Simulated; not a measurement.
System: Cd, space group P6_3/mmc (No. 194).

Starting cell:
```xyz
2
Lattice="3.0148 0.0000 0.0000 -1.5074 2.6109 0.0000 0.0000 0.0000 5.8276" Properties=species:S:1:pos:R:3 pbc="T T T"
Cd    0.0000    1.7406    1.4569
Cd    1.5074    0.8703    4.3707
```

Calculation: energy, stress and cell of a relaxed crystal along a series of strains, atoms and what the cell freedom names relaxed within the symmetry; stress is positive in compression; plane waves with PAW datasets, Γ-centred k mesh; energies extrapolated to zero smearing. Level: PBE, no spin polarisation.

wave cutoff 420 eV; k mesh 18×18×8; occupations Gaussian; smearing width 0.1 eV; strain kind stretch along c with a and b held; cell freedom cell held, only c stretched.

Predict the energy change and stress zz against strain. The strain takes the values −6, −4, −2, 0, 2, 4, 6 %.

The energy rises on both sides of the starting structure, which is therefore the lowest of these points. The energy change is 10.47 meV/atom at strain −6 % and 10.55 meV/atom at 6 %; the lowest computed point is at strain 0 % (0.00 meV/atom), in a single well. The stress zz falls from 2.79 GPa at strain −6 % to −2.09 GPa at 6 %, and changes sign near 0 %. The solid is metallic at every point.

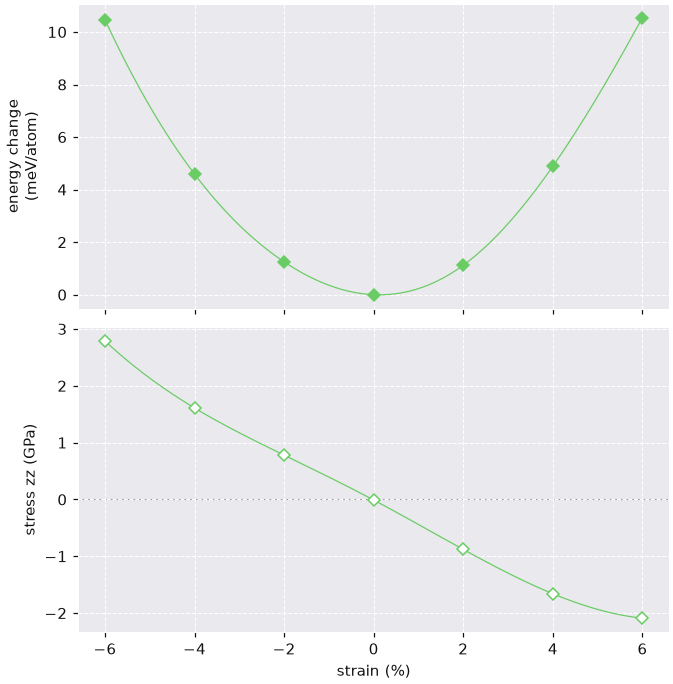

Time and hardware: 7 timed runs behind this (PBE single point; inputs of 2 atoms) needed 13 to 18 s of wall time each (median 14 s), on one thread (processor not recorded). The program was a development build.
